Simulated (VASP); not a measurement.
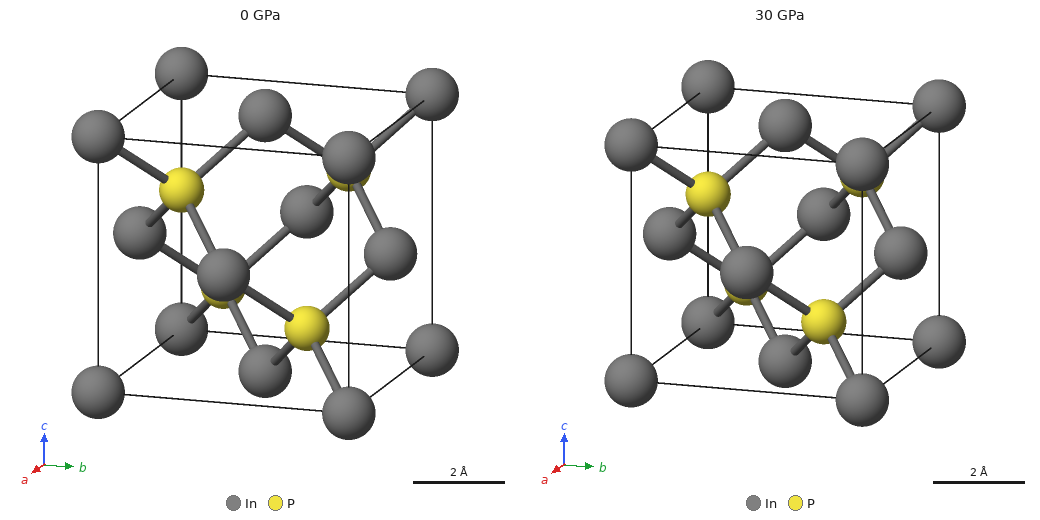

InP, zinc blende type, space group F-43m (No. 216), relaxed (cell and atoms) under a series of hydrostatic pressures; the conventional cell is drawn at the lowest and the highest, to one scale (sticks follow a distance rule). The start was a structure as deposited in the Crystallography Open Database.

Alike in all runs: VASP 6.6.1; functional LDA; VASP's PAW LDA potentials, release 64 (In_d, P); cutoff 600 eV; k mesh 8 × 8 × 8 on the run's cell of 2 atoms; occupations fermi-dirac, width 0.05 eV; no spin polarisation; no spin-orbit coupling.

| pressure (GPa) | volume (Å³/atom) | a (Å) | gap (eV) |
| --- | --- | --- | --- |
| 0.0 | 24.744 | 5.828 | 0.60 |
| 2.1 | 24.082 | 5.776 | 0.75 |
| 4.9 | ? | ? | ? |
| 9.9 | 22.202 | 5.621 | 1.18 |
| 19.9 | 20.589 | 5.482 | 1.20 |
| 30.0 | 19.403 | 5.374 | 1.06 |

> Fit a third-order Birch-Murnaghan equation to the rows given and use it to fill in the volume that is left out.

The fit gives V0 = 24.73 Å³/atom, B0 = 73 GPa and B0′ = 4.3, which puts the volume at 4.9 GPa at 23.30 Å³/atom. The run gave volume 23.297 Å³/atom; a 5.712 Å; gap 0.93 eV.

> How does the gap move over the whole range?

It turns on the way: 0.60 eV at the start, 1.20 eV at 20 GPa and 1.06 eV at the end.

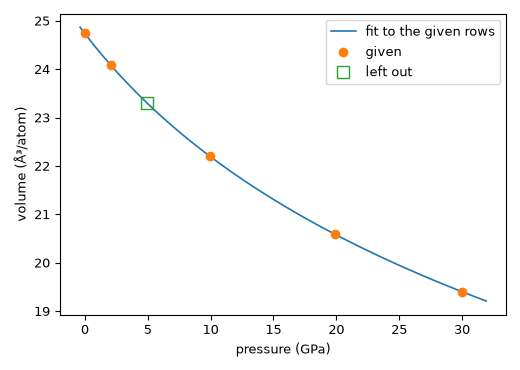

Volume against pressure, with the fit. The structure was kept in its own symmetry, so a change to another phase within this range wouldn't be seen. Gaps are the least found on the k-mesh, which can miss the band edges.

Timing: 6 timed runs behind this (LDA cell relaxation; inputs of 2 atoms) needed 34 s to 4.1 min of wall time each (median 56 s), on one MPI rank of Intel Xeon 6975P-C (Granite Rapids). Launch command: `mpirun -np 1 vasp_std > vasp.out`. The hosts were shared with other jobs.
